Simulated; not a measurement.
```
Cu
1.0
     2.95106    0.00000    0.00000
     0.00000    2.95106    0.00000
     0.00000    0.00000    2.75911
Cu
2
Direct
  0.00000 0.00000 0.00000
  0.50000 0.50000 0.50000
```

Space group I4/mmm; a cell that goes back to a database of computed crystals (as listed there, or changed since), not necessarily the ambient phase; computed without spin polarisation.

The calculation used DFT HSE06, scalar-relativistic, plane waves, PAW.

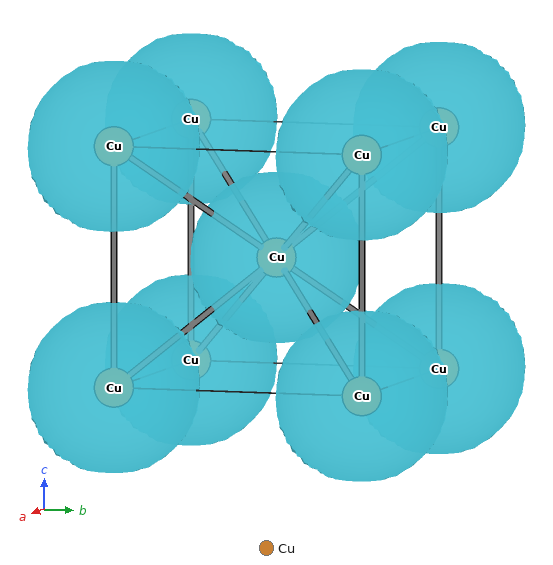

Cu. Isosurface of the valence charge density (pseudo) at 0.4 e/Å³ (cyan), seen slightly off an axis. Sticks mark near contacts.

**How is the density connected at this value?**

At this value the density breaks into separate islands; it holds about 90 % of the electrons treated as valence (semicore included). It bridges none of the near contacts. It is pinched off along the shortest Cu–Cu (2.50 Å) and Cu–Cu (2.76 Å) contacts. On the grid the lowest density along these lines, outside the cores, is 0.27 e/Å³ (Cu–Cu, 2.50 Å) and 0.21 e/Å³ (Cu–Cu, 2.76 Å).

Time and hardware: the HSE06 single point behind this took 8.8 min of wall time on 2 threads of Intel Xeon at 2.7 GHz, with a peak memory of 2 GiB. The host was shared, so the time is rough. The program was a development build.
